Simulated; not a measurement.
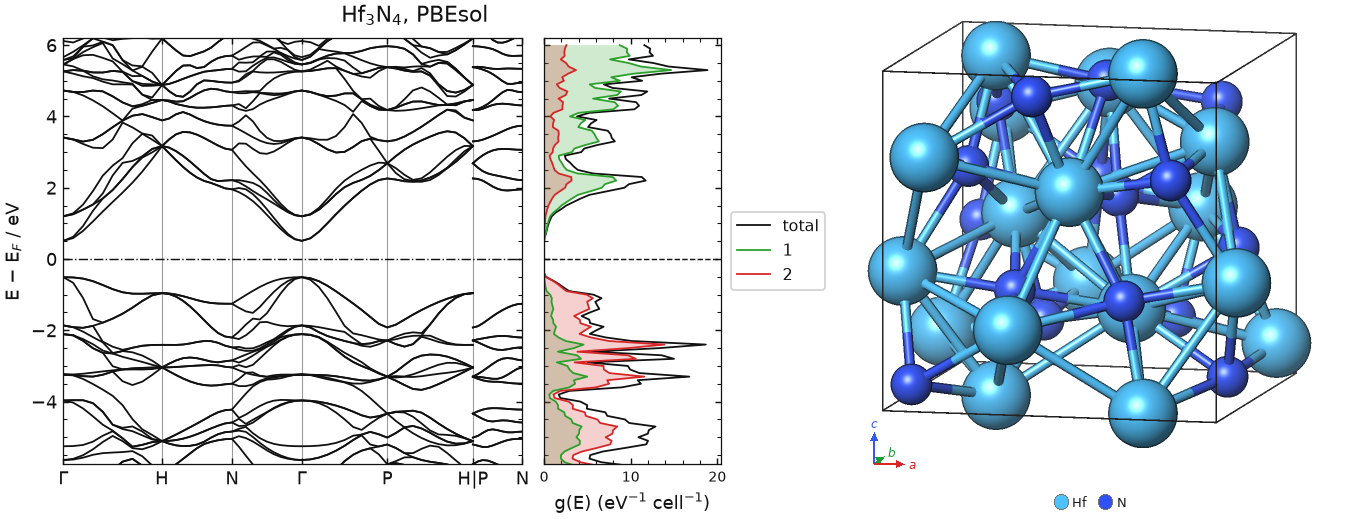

Band structure and density of states, beside the structure. Energies are counted from the Fermi level. The partial curves are projected on Löwdin-orthogonalised atomic shells.

Calculation on Hf₃N₄, space group I-43d (No. 220), 14 atoms in the cell.

Method: DFT PBEsol, scalar-relativistic, plane waves, PAW, no spin polarisation, 6×6×6 k mesh, 420 eV cutoff.

Question: Assign each number in the legend. The candidates: Hf, N.

Answer: 1 is Hf; 2 is N.

Question: What does the band structure say about the gap?

Answer: The bands leave a gap. The gap along this path is 1.02 eV and direct: both edges lie at Γ.

Spin-orbit coupling is left out, which matters for Hf.

The PBEsol single point behind this (14 atoms in its input) took 30 s (wall time) on 4 threads of virtual AMD Turin (Zen 5), with a peak memory of 1.4 GiB. The host was shared, and the program was a development build.
